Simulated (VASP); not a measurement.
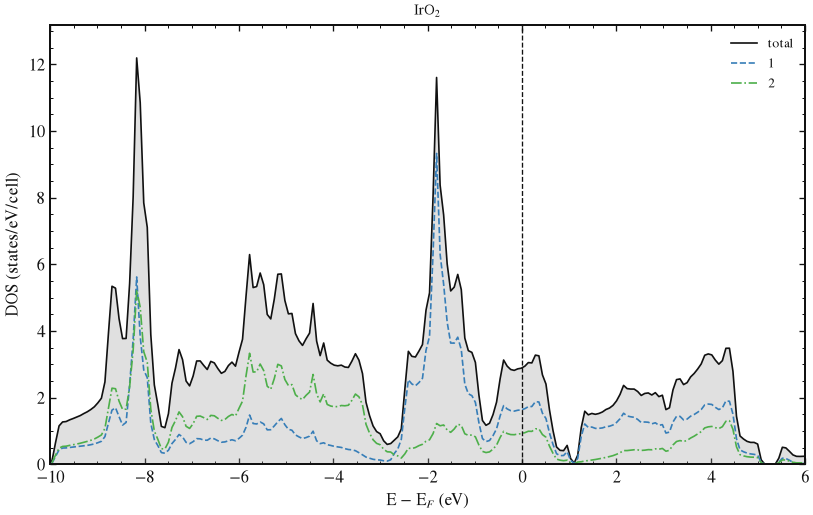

Density of states. Energies are counted from the Fermi level. The partial curves are projected inside the PAW spheres; the rest of the total lies in parts that aren't drawn and between the spheres.

System: rutile-type IrO₂, space group P4_2/mnm (No. 136), 6 atoms in the cell; a = 4.482 Å, c = 3.134 Å (tetragonal axes).

Method: PBE, VASP PAW PBE potentials, release 64 (Ir, O), no spin polarisation, no spin-orbit coupling, 8×8×11 k mesh in the self-consistent step, 520 eV cutoff, Fermi-Dirac smearing of 0.1 eV (VASP 6.6.1).

> Assign each number in the legend. The candidates: Ir d, O p.

1 is Ir d; 2 is O p.

> What is the density of states at the Fermi level?

It is a metal. The density of states at the Fermi level is about 2.9 per eV and cell (mean within 0.25 eV), or 0.49 per atom.

The density of states was taken on a 12×12×17 mesh with the tetrahedron method. Spin-orbit coupling is left out, which matters for Ir. The cell was derived from a database entry in an earlier step, so it needn't be the measured one.

The VASP run behind this (6 atoms in its input) took 9.5 min of wall time on one MPI rank of Intel Xeon Platinum 8259CL (Skylake/Cascade Lake). Command: `mpirun -np 1 vasp_std > vasp.out`. The host was shared, so the time is rough.
